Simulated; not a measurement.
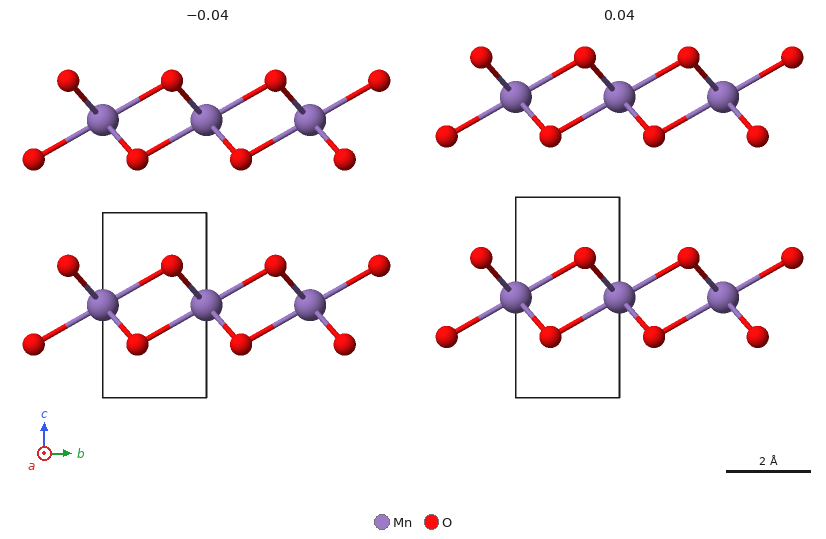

A crystal of MnO2 (set up in P-3m1), held at several strains, with the atoms relaxed (per unit of the tabulated number the cell is strained by 1.0 along c). The picture shows the first and the last member. A ball-and-stick model of the cell of the calculation, repeated 1 × 2 × 2 with one cell outlined, seen along the a axis.

Computed with an electronic-structure code: PBEsol, built-in PAW. (plane-wave cutoff 420 eV; k-point mesh 9 × 9 × 5; occupations fermi-dirac; smearing width 0.05 eV; collinear spin; atoms relaxed in a fixed cell; force threshold 0.01 eV/Å)

```json
{"strain": "−0.04", "energy (meV/atom)": "3.78"}
{"strain": "−0.02", "energy (meV/atom)": "1.51"}
{"strain": "−0.01", "energy (meV/atom)": "?"}
{"strain": "0", "energy (meV/atom)": "0.00"}
{"strain": "0.01", "energy (meV/atom)": "−0.60"}
{"strain": "0.02", "energy (meV/atom)": "−1.02"}
{"strain": "0.04", "energy (meV/atom)": "−1.62"}
```

Estimate the missing row from the others, and compare with the calculation.

Answer. A parabola through three neighbouring rows (−0.02, 0, 0.01) gives, with Lagrange weights, (0.3333)(1.51) + (1.0000)(0.00) + (−0.3333)(−0.60) = 0.70 meV/atom. The calculation gives 0.64 meV/atom. The estimate is 0.06 meV/atom too high. The lowest tabulated energy lies at 0.04, so the unstrained cell isn't a minimum along this strain at this level.

The whole series:

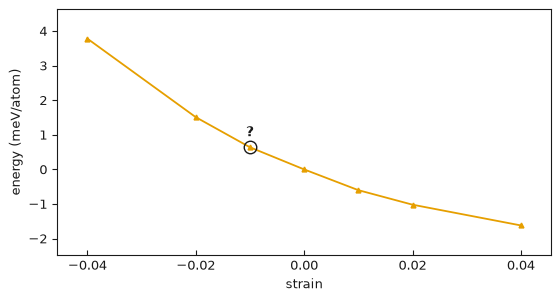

Limits of the set-up: without a dispersion correction the spacing of layers or molecules that only dispersion holds together is unreliable.

Time and hardware: 7 timed runs behind this (PBEsol relaxation; inputs of 3 atoms) needed 11 to 20 s of wall time each (median 18 s), on 2 threads of Intel Xeon at 2.5 GHz (Skylake/Cascade Lake). Launch command: `dft run input.yaml --threads 2 --pin off --max-ram 5632MiB --backend cpu --events-out ev --progress --plain --runs-dir out`. The hosts were shared with other jobs. The program was a development build.
